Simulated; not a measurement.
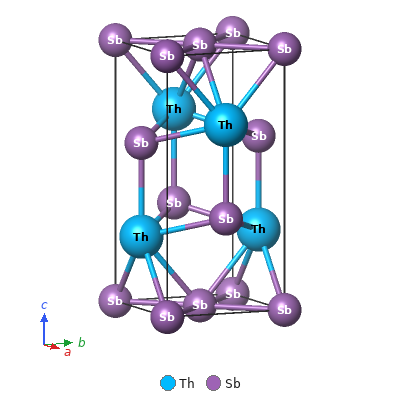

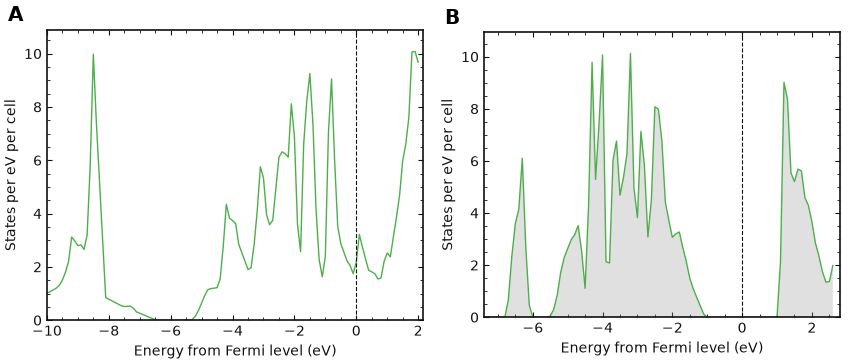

The first picture shows a structure, the second two computed total densities of states of different materials (energies from the Fermi level, put mid-gap where there is a gap). The structure was calculated with DFT PBE+U by linear response, scalar-relativistic, plane waves, PAW, no spin polarisation.

> Which plot belongs to the structure shown?

A. The structure is ThSb2, space group P4/nmm, 6 atoms in the cell, UAs2 type, and the calculation gives a metal. The other plot: B is ThCN, space group C2/m, 6 atoms in the cell, ThCN type (PBE+U by linear response, gap 2.1 eV).

Time and hardware: of two timed runs behind this (inputs of 6 atoms), the shorter needed 67 s of wall time and the longer 2.2 min, on 8 threads of Arm Neoverse V2. The hosts were shared, and the program was a development build.
